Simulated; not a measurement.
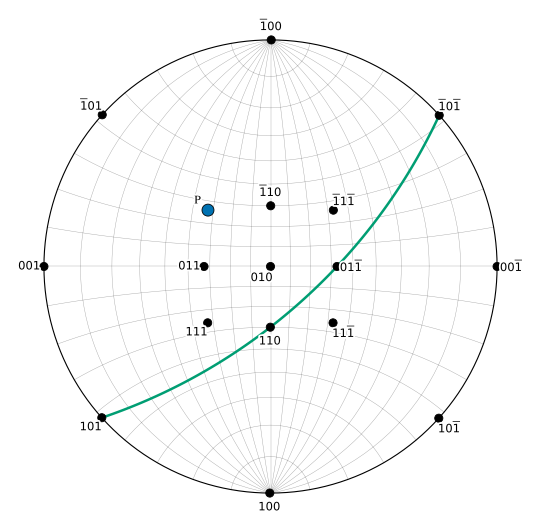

Stereographic projection of plane normals (upper hemisphere) centred on (0 1 0). Crystal: CoO2, the end point of a relaxation with the program, DFT PBE+D3(BJ), scalar-relativistic, plane waves, PAW. The drawing is computed from the coordinates (standard cell, symmetry found to 0.002 Å).

a = 4.861 Å, b = 2.806 Å, c = 4.370 Å, α = 90.00°, β = 90.18°, γ = 90.00°.

**Index the pole marked P.**

P is (−1 1 1), 40.8° from the centre.

**Which zone does the coloured great circle trace?**

The zone [1 −1 −1]: its poles satisfy h − k − l = 0.

**What is the angle between the normals of (1 1 1) and (1 1 0), and what are their d_hkl = 1/|g|?**

29.1°; d = 2.123 Å and 2.431 Å.

Run time: the PBE+D3(BJ) cell relaxation behind this (3 atoms in its input) took 12 min on one thread of Arm Neoverse V2. The host was shared with other jobs. The program was a development build.
